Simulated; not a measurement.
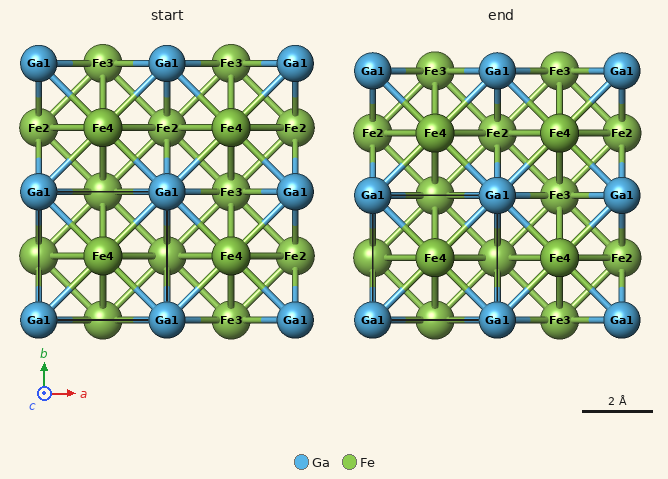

The structure of a crystal of GaFe$_{3}$ (set up in Pm-3m) (coarse preliminary run) before (left) and after (right) a relaxation, at one scale.

The picture is a ball-and-stick view of the cell of the calculation, repeated 2 × 2 × 1 with one cell outlined, seen along the c axis.

These are results of DFT PBEsol, scalar-relativistic, plane waves, PAW, not measurements. (plane-wave cutoff 420 eV; k-point mesh 6 × 6 × 6; occupations gaussian; smearing width 0.1 eV; collinear spin; cell and atoms relaxed; force threshold 0.05 eV/Å; at most 80 steps)

> Describe what moved and what it gained.

No atom moves by more than 0.005 Å relative to the cell. The volume changes by −8.4 %, with a = b = c 3.701 → 3.595 Å (−2.9 %). Near-neighbour distances that change, for instance: Fe2–Fe3 2.617 → 2.542 Å, Ga1–Fe2 2.617 → 2.542 Å. The space group stays Pm-3m (No. 221). After 2 accepted moves (3 points after the start) the energy has fallen by 0.186 eV per cell of the calculation. All forces vanish by symmetry, so only the cell relaxes. Pressure: −13.49 GPa at the start and 0.40 GPa at the end. At 1 point the geometry stayed and the basis and grid were re-selected for the new cell (energy shift of 2.0 meV per cell of the calculation at most each time).

Time and hardware: a run of the PBEsol cell relaxation behind this (4 atoms in its input) took 27 s on one thread of Arm Neoverse V1, with a peak memory of 0.38 GiB. Command: `dft run input.yaml --threads 1 --pin off --max-ram 2560MiB --backend cpu --events-out ev --progress --plain --runs-dir out`. The host was shared, and the program was a development build.
